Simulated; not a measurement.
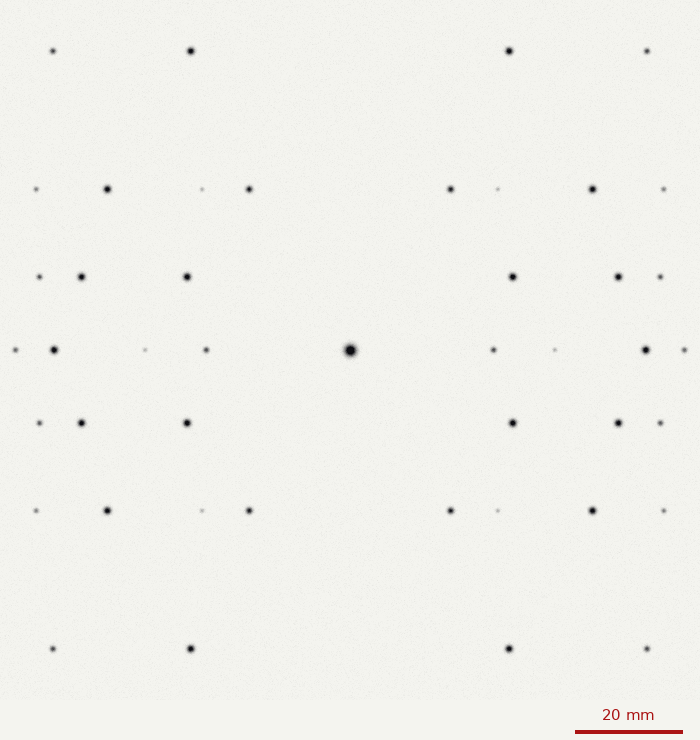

Simulated X-ray rotation photograph: Cu Kα radiation (λ = 1.5418 Å), cylindrical film of radius 57.3 mm unrolled, rotation axis vertical and normal to the beam, kinematic intensities without Lorentz or polarisation factors, the film spanning ±63° about the beam; spots down to d = 1.41 Å.

Q: What lattice repeat along the rotation axis do the layer lines give?

A: The first layer line lies 13.8 mm from the equator, so tan ν = 0.240, sin ν = 0.234 and the period is λ/sin ν = 6.60 Å. Further lines follow at 30.3, 56.3 mm.

The crystal is Si, space group Ia-3 (No. 206), a = 6.600 Å. Structure: the end point of a relaxation with DFT, PBEsol, plane waves (420 eV) with PAW, scalar-relativistic.

Q: About which axis was it rotated?

A: About [001] (or an equivalent direction), whose length in the conventional cell is 6.600 Å.

Run time: the PBEsol relaxation behind this (8 atoms in its input) took 2.5 s (wall time) on 4 threads of Arm Neoverse V1, with a peak memory of 0.43 GiB. The host was shared with other jobs. The program was a development build.
